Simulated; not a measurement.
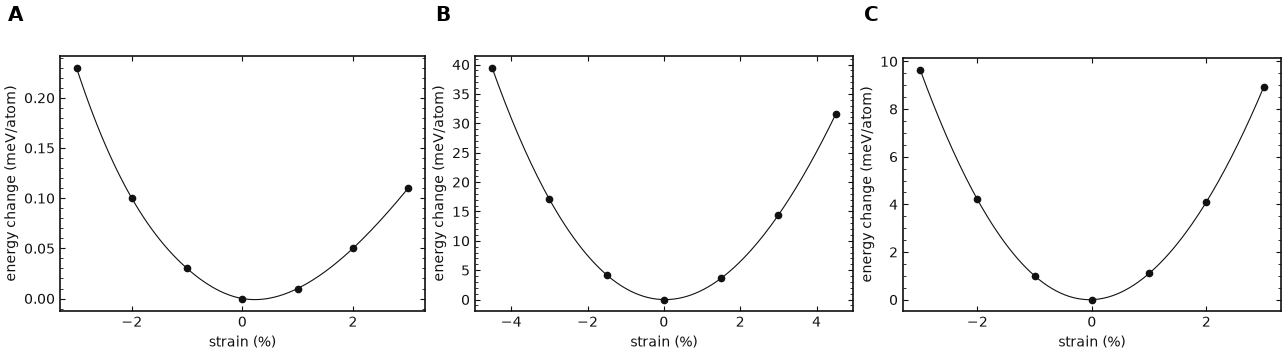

Each panel shows the energy change against strain for one of these solids: GaP, F-43m (No. 216), 20.9 Å³/atom, strain kind biaxial ab; Ti, P6_3/mmc (No. 194), 17.4 Å³/atom, strain kind clamped c; ZrS₂, P-3m1 (No. 164), 26.5 Å³/atom, strain kind clamped c.

Calculation: energy, stress and cell of a relaxed crystal along a series of strains, atoms and what the cell freedom names relaxed within the symmetry; stress is positive in compression; plane waves with PAW datasets, Γ-centred k mesh; energies extrapolated to zero smearing. Level: PBE, no spin polarisation.

Q: Match the panels to the solids.

A: A is ZrS₂ (energy change from 0.00 meV/atom to 0.23 meV/atom); B is GaP (energy change from 0.00 meV/atom to 39.47 meV/atom); C is Ti (energy change from 0.00 meV/atom to 9.66 meV/atom).

For ZrS₂, limits of the calculation: weakly bound, no dispersion correction.

Run times: 21 timed runs behind this (inputs of 2 to 4 atoms) took 2.9 to 45 s of wall time each (median 9.7 s), on one thread of Intel Xeon 6975P-C (Granite Rapids) or Intel Xeon Platinum 8488C (Sapphire Rapids). The hosts were shared with other jobs. The program was a development build.
